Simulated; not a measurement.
**AlN: density, localisation and related maps**

The calculation's input:

```
crystal:
  lattice:
    - [4.3698012523, 0.0, 0.0]
    - [0.0, 2.1849006262, -2.1849006262]
    - [0.0, 6.7314785738, 6.7314785738]
  atoms:
    - { symbol: Al, position: [0.0, 0.0, 0.2434184714] }
    - { symbol: Al, position: [0.5, 0.5, 0.4057082716] }
    - { symbol: Al, position: [0.0, 0.0, 0.5679980719] }
    - { symbol: Al, position: [0.5, 0.5, 0.7302878721] }
    - { symbol: Al, position: [0.0, 0.0, 0.8925776724] }
    - { symbol: Al, position: [0.5, 0.5, 0.0811286711] }
    - { symbol: "N", position: [0.75, 0.0, 0.4057082716] }
    - { symbol: "N", position: [0.25, 0.5, 0.5679980719] }
    - { symbol: "N", position: [0.75, 0.0, 0.7302878721] }
    - { symbol: "N", position: [0.25, 0.5, 0.8925776724] }
    - { symbol: "N", position: [0.75, 0.0, 0.0811286711] }
    - { symbol: "N", position: [0.25, 0.5, 0.2434184714] }
basis:
  ecutwfc: 500
kpoints:
  mp_grid: { grid: [5, 7, 3] }
hamiltonian:
  xc: r2scan
scf:
  occupations: { method: gaussian, width: 0.05 }
output:
  forces: true
  stress: true
  eigenvalues: true
  write_density: true
  write_potential: true
  elf: true
  volumetric_format: npy
```

Launched as:

```sh
dft run input.yaml --threads 2 --pin off --max-ram 5120MiB --backend cpu --events-out ev --progress --plain --runs-dir out
```

Below, planes, directions and counts refer to the conventional cell (a = 3.09 Å, b = 9.52 Å, c = 4.37 Å, α = 90.00°, β = 90.00°, γ = 90.00°).

Space group Pmn2₁; a cell that goes back to a database of computed crystals (as listed there, or changed since), not necessarily the ambient phase; not relaxed (largest force 1.3 eV/Å); computed pressure about −4 GPa in this cell.

Computed with DFT r2SCAN, scalar-relativistic, plane waves, PAW.

In a PAW calculation such maps are meaningful between the atoms, not at the nuclei.

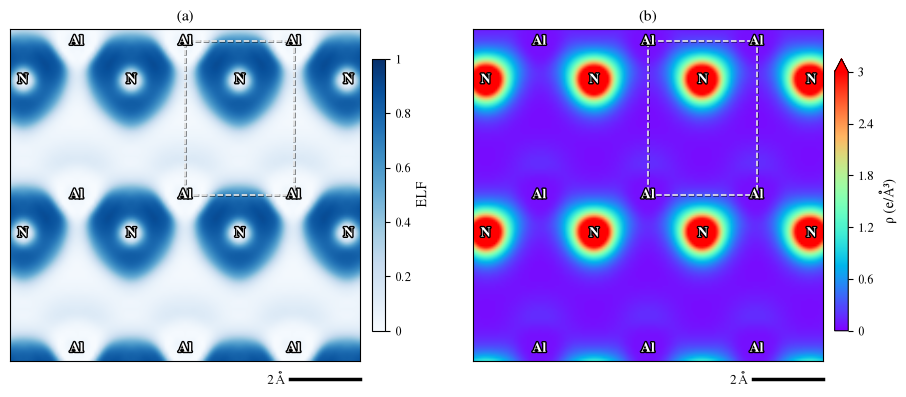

Figure 1. (a) electron localisation function; (b) valence electron density on the (010) plane of the conventional cell.

### Describe what can be read from this map.

Atoms in the plane: Al and N.
Al–N (1.89 Å): ρ is about 0.69 e/Å³ halfway; the ELF peaks at about 0.90 in the valence shell of N, 0.8 Å from its nucleus, and is about 0.85 at the midpoint.
Between the atoms the lowest density in this plane is 0.05 e/Å³.

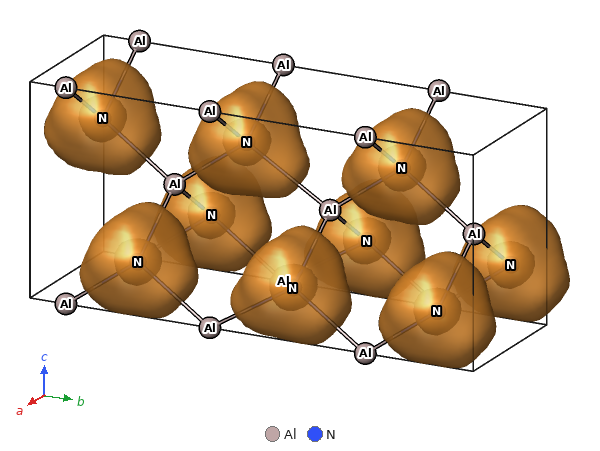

Figure 2. Isosurface of the ELF at 0.7 (orange), seen slightly off an axis. Only the valence region is drawn (cores and ρ < 0.01 e/Å³ removed). Sticks mark near contacts.

### Where are the electrons localised?

At this value the surface marks out six regions on N in which the atom's valence shell and bonds are merged, counted in one cell of 12 atoms. Any copies at cell faces, edges or corners count once.


 Al–N (2.10 Å): the ELF peaks at about 0.90 between the atoms (a shared but strongly polarised pair).

### Metal or insulator at this level of theory?

It is gapped, with a Kohn–Sham gap of 3.8 eV on the k-point mesh, an upper bound to the gap of this method.

Timing: the r2SCAN single point behind this (12 atoms in its input) took 16 s of wall time on 2 threads of Intel Xeon Platinum 8259CL (Skylake/Cascade Lake), with a peak memory of 0.6 GiB. The host was shared, so the time is rough. The program was a development build.
